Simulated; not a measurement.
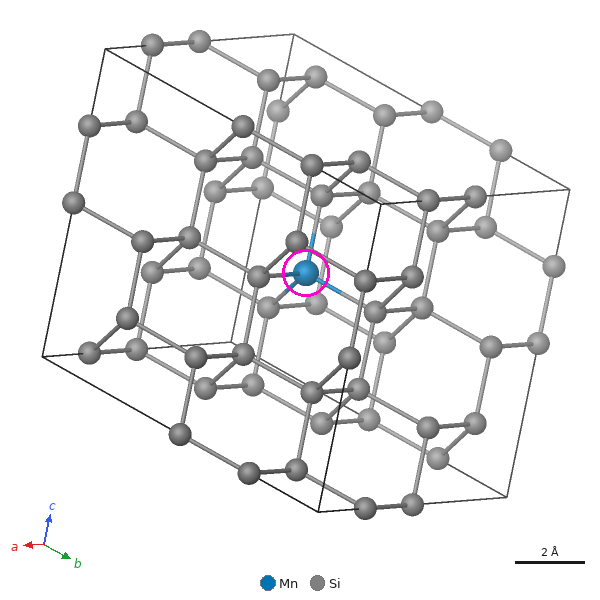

An orthographic ball-and-stick view of the structure, from a general direction. Atoms at the boundary of the supercell (the box) are drawn once for each face, edge or corner they touch. The host is Si, in a cell of 32 sites, and the cell carries a charge of +1. A ring marks the defect's site.

Q: What kind of defect was put in?

A: Manganese on a silicon site (a substitutional impurity). It is bonded to four Si in a tetrahedral arrangement at about 2.4 Å.

All computed values are from DFT PBEsol, scalar-relativistic, plane waves, PAW. Settings: E_cut = 420 eV, a 3×3×3 grid in reciprocal space, Gaussian smearing of 0.02 eV, collinear spins.

Q: Is a magnetic moment found?

A: Yes, a net moment of 2.0 μB per cell in this solution.

The atoms were relaxed in the host's cell with DFT PBEsol, scalar-relativistic, plane waves, PAW.

A run of the PBEsol relaxation behind this (32 atoms in its input) needed 47 s (wall time) on 4 threads of Arm Neoverse V2, with a peak memory of 1.7 GiB. The machine was shared with other jobs. The program was a development build.
